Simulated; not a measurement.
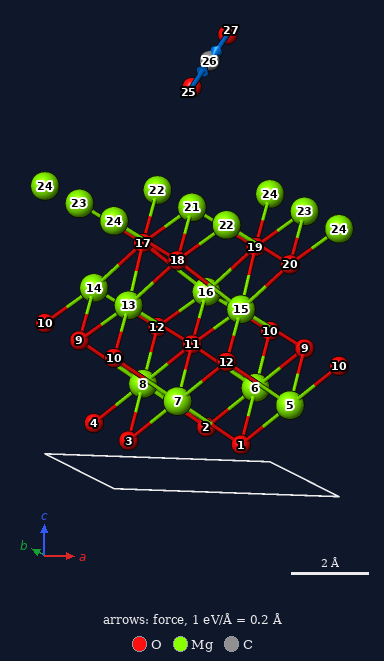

Starting geometry of a slab of composition Mg12CO14 (cut from the Fm-3m phase) with the computed forces as blue arrows. The picture is a ball-and-stick view of the cell of the calculation, outlined in the plane, without the vacuum (origin shifted), seen slightly off an axis.

Case: 1 CO2 a cell, tilted, over a top Mg site. The slab is the (1 1 1) face of MgO with CO2 on it. 12 atoms are held fixed.

Theory: DFT PBE, scalar-relativistic, plane waves, PAW.

Input file:
```yaml
crystal:
  lattice:
    - [6.0158464379, 0.0, 0.0]
    - [-3.007923219, 5.2098758405, 0.0]
    - [0.0, 0.0, 25.2007975599]
  atoms:
    - { symbol: O, position: [0.1666666667, 0.3333333333, 0.3174502704] }
    - { symbol: O, position: [0.1666666667, 0.8333333333, 0.3174502704] }
    - { symbol: O, position: [0.6666666667, 0.3333333333, 0.3174502704] }
    - { symbol: O, position: [0.6666666667, 0.8333333333, 0.3174502704] }
    - { symbol: Mg, position: [0.3333333333, 0.1666666667, 0.366178074] }
    - { symbol: Mg, position: [0.3333333333, 0.6666666667, 0.366178074] }
    - { symbol: Mg, position: [0.8333333333, 0.1666666667, 0.366178074] }
    - { symbol: Mg, position: [0.8333333333, 0.6666666667, 0.366178074] }
    - { symbol: O, position: [0.5, 0.5, 0.4149058774] }
    - { symbol: O, position: [0.5, 0.0, 0.4149058774] }
    - { symbol: O, position: [0.0, 0.5, 0.4149058774] }
    - { symbol: O, position: [0.0, 0.0, 0.4149058774] }
    - { symbol: Mg, position: [0.6666666667, 0.3333333333, 0.4592460646] }
    - { symbol: Mg, position: [0.6666666667, 0.8333333333, 0.4592460646] }
    - { symbol: Mg, position: [0.1666666667, 0.3333333333, 0.4592460646] }
    - { symbol: Mg, position: [0.1666666667, 0.8333333333, 0.4592460646] }
    - { symbol: O, position: [0.8333333333, 0.6666666667, 0.5138813131] }
    - { symbol: O, position: [0.8333333333, 0.1666666667, 0.5138813131] }
    - { symbol: O, position: [0.3333333333, 0.6666666667, 0.5138813131] }
    - { symbol: O, position: [0.3333333333, 0.1666666667, 0.5138813131] }
    - { symbol: Mg, position: [0.0, 0.5, 0.5586251457] }
    - { symbol: Mg, position: [0.0, 0.0, 0.5586251457] }
    - { symbol: Mg, position: [0.5, 0.5, 0.5586251457] }
    - { symbol: Mg, position: [0.5, 0.0, 0.5586251457] }
    - { symbol: O, position: [0.0, 0.5, 0.6848116282] }
    - { symbol: C, position: [0.1435145355, 0.7099218215, 0.7058585811] }
    - { symbol: O, position: [0.2870482452, 0.9198524699, 0.7269095021] }
basis:
  ecutwfc: 420
kpoints:
  mp_grid: { grid: [3, 3, 1] }
hamiltonian:
  xc: pbe
scf:
  occupations: { method: gaussian, width: 0.05 }
output:
  forces: true
  eigenvalues: true
relax:
  adjacent_minimum: "off"
  f_tol: 0.04
  max_steps: 100
  constraints: [{ sites: [0, 1, 2, 3, 4, 5, 6, 7, 8, 9, 10, 11] }]
efield:
  axis: 3
  dipole_correction: true
  ramp_width: 0.04
```

Command:
```bash
dft run input.yaml --threads 4 --pin off --max-ram 10240MiB --backend cpu --events-out ev --progress --plain --runs-dir out
```

Q: What follows when this structure is relaxed?

A: It isn't relaxed: the largest force vector, on O27, is 5.50 eV/Å. The final displacements have little in common with the starting forces (cosine between the two patterns 0.12). The largest move is that of O25, 0.87 Å along the normal (+c). Largest moves by element: O 0.87 Å, C 0.64 Å. Mg stays in place. The lattice vectors keep their values. Among the contacts that change: C26–O27 1.238 → 1.171 Å. The energy falls by 0.426 eV per cell of the calculation in 8 accepted moves (9 points after the start). The largest force component left free by the constraints goes from 4.9 to 0.0058 eV/Å. The line search rejected the trial step at point 4 of the run, counted from 0. The forces were under the threshold at step 5 (counted from 0), but the run went on from there. Cost: 72 s on 4 threads of AMD EPYC 9R45 96-Core Processor (Zen 5), with other jobs on the host, peak memory 2.3 GiB.

Limits of the set-up: the periodic images lie only 6.0 Å apart, so the values are limited by the cell's size.
